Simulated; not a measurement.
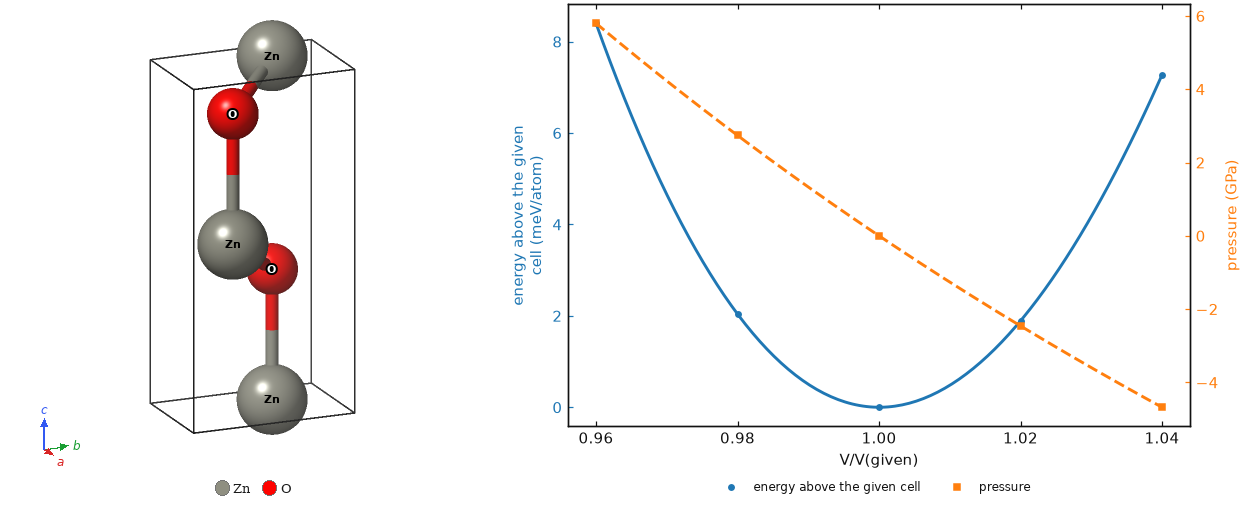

Plotted: energy above the given cell and pressure against V/V(given) for ZnO, space group P6_3mc (No. 186). The conventional cell is drawn beside the plot.

Cell as given: a = 3.257 Å, b = 3.257 Å, c = 5.252 Å, α = 90.00°, β = 90.00°, γ = 120.00°; 4 atoms.

Method: plane-wave density functional theory, PAW datasets, Gaussian smearing 0.05 eV: equation of state, the given zero-pressure cell scaled in volume with shape and atoms relaxed (as far as symmetry leaves them free). Level: RPBE with D4, no spin polarisation. The state reached is without moments.

- exact exchange fraction: 0
- fraction rule: fixed
- exchange screening: 0 1/Å
- wave cutoff: 420 eV
- k mesh: 8×8×6

V(given) is 12.06 Å³/atom.

> At which V/V(given) is the energy above the given cell least?

The lowest computed point is at V/V(given) 1.00 (0.00 meV/atom), and no other minimum shows among the points.

> What does the pressure do across the range?

It falls from 5.80 GPa at V/V(given) 0.96 to −4.68 GPa at 1.04, and changes sign near 1.00.

> What does the calculation give for the bulk modulus?

129 GPa.

> What does the calculation give for the bulk modulus pressure slope?

4.25.

Timing: 5 of the runs behind this (inputs of 4 atoms) took 2.9 to 3.2 s of wall time each (median 3.1 s), on 4 threads of Arm Neoverse V2. Launch command: `dft run input.yaml --threads 4 --pin off --max-ram 8192MiB --backend cpu --events-out ev --progress --plain --runs-dir out`. The hosts were shared, and the program was a development build.
